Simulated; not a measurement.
Cell and atoms:

```cif
data_structure
_symmetry_space_group_name_H-M 'P 1'
_symmetry_Int_Tables_number 1
_cell_length_a 2.8061
_cell_length_b 2.8135
_cell_length_c 4.2771
_cell_angle_alpha 90.000
_cell_angle_beta 90.000
_cell_angle_gamma 99.123
_cell_volume 33.34
loop_
_atom_site_label
_atom_site_type_symbol
_atom_site_fract_x
_atom_site_fract_y
_atom_site_fract_z
_atom_site_occupancy
Au1 Au 0.00000 0.00000 0.00000 1
Au2 Au 0.50000 0.50000 0.50000 1
```

> What would you see if this were drawn?

The element is gold. Within 0.01 Å the space group is I4/mmm (No. 139), body-centred tetragonal. The cell holds two atoms.

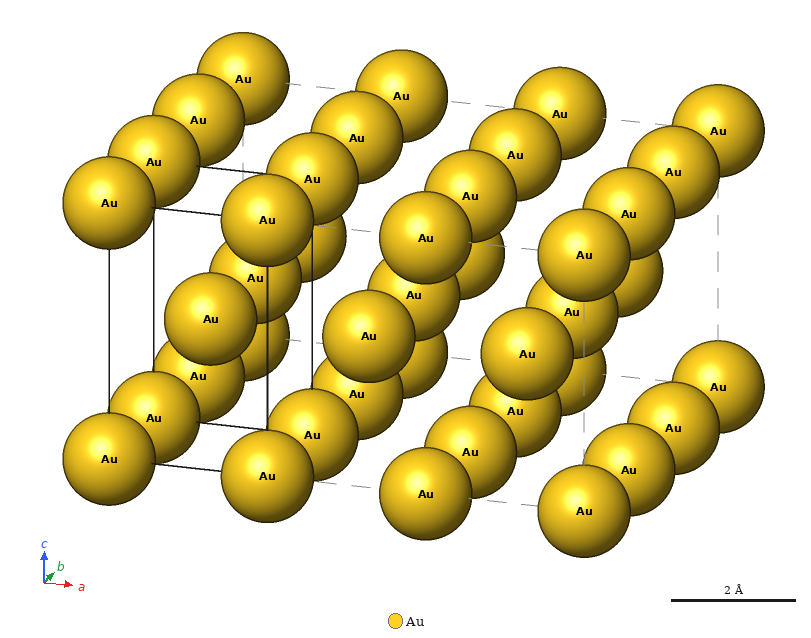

Structure drawing (spheres-only), viewed slightly off an axis. The unit cell (solid box) is repeated to 3×3×1 cells. Colours: gold yellow.

Its origin is a structure based on an entry of the Materials Project. The cell was then strained or its atoms displaced on purpose. It was run through an electronic-structure code as a DFT input.

Run time: the LDA single point behind this (2 atoms in its input) took 5.8 s of wall time on 4 threads of Intel Xeon Platinum 8259CL (Skylake/Cascade Lake), with a peak memory of 0.56 GiB. The host was shared, and the program was a development build.
